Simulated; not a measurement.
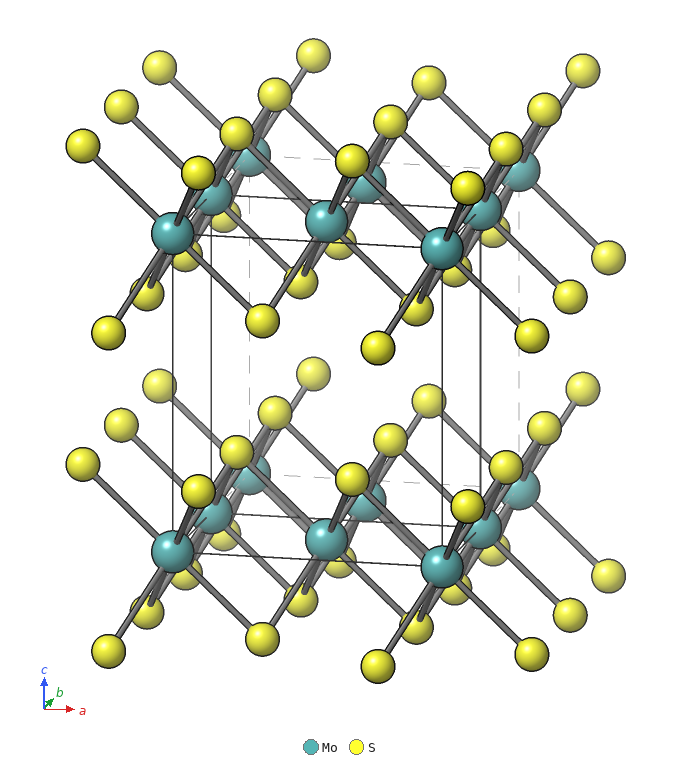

An orthographic ball-and-stick view of the structure, slightly off an axis. Solid lines give the conventional unit cell, repeated here 1×2×1 times. Some neighbours outside the box are added.

The box has a = 5.17 Å, b = 3.14 Å, c = 6.12 Å, α = 90.00°, β = 90.00°, γ = 90.00°.

The composition is MoS₂.

Q: State the lattice type.

A: Base-centred monoclinic.

Q: Give the space group.

A: C2/m (No. 12), with Mo on 2a and S on 4i.

Q: What are the neighbours of S?

A: Each S has three Mo in a trigonal pyramidal arrangement at about 2.3 to 2.4 Å.

Q: What does the coordination shell of Mo look like?

A: Six S in a distorted octahedral arrangement at about 2.3 to 2.4 Å. Some metal-metal contacts may not be counted.

Q: How far does the bonding extend?

A: The contacts within bonding distance build MoS2 layers parallel to (001).

It derives from a structure listed in the Materials Project. The cell was then strained or its atoms displaced on purpose. An electronic-structure calculation with the program was run on it.

At this level of theory the cell isn't at rest (compressed, at 9 GPa and forces up to 0.7 eV/Å), so its distances can differ from those at equilibrium, the more so the softer the solid.

Time and hardware: the PBEsol single point behind this (3 atoms in its input) needed 30 s (wall time) on one thread of Arm Neoverse V1, with a peak memory of 0.7 GiB. The command was `dft run input.yaml --threads 1 --pin off --max-ram 2560MiB --backend cpu --events-out ev --progress --plain --runs-dir out`. The host was shared, so the time is rough. The program was a development build.
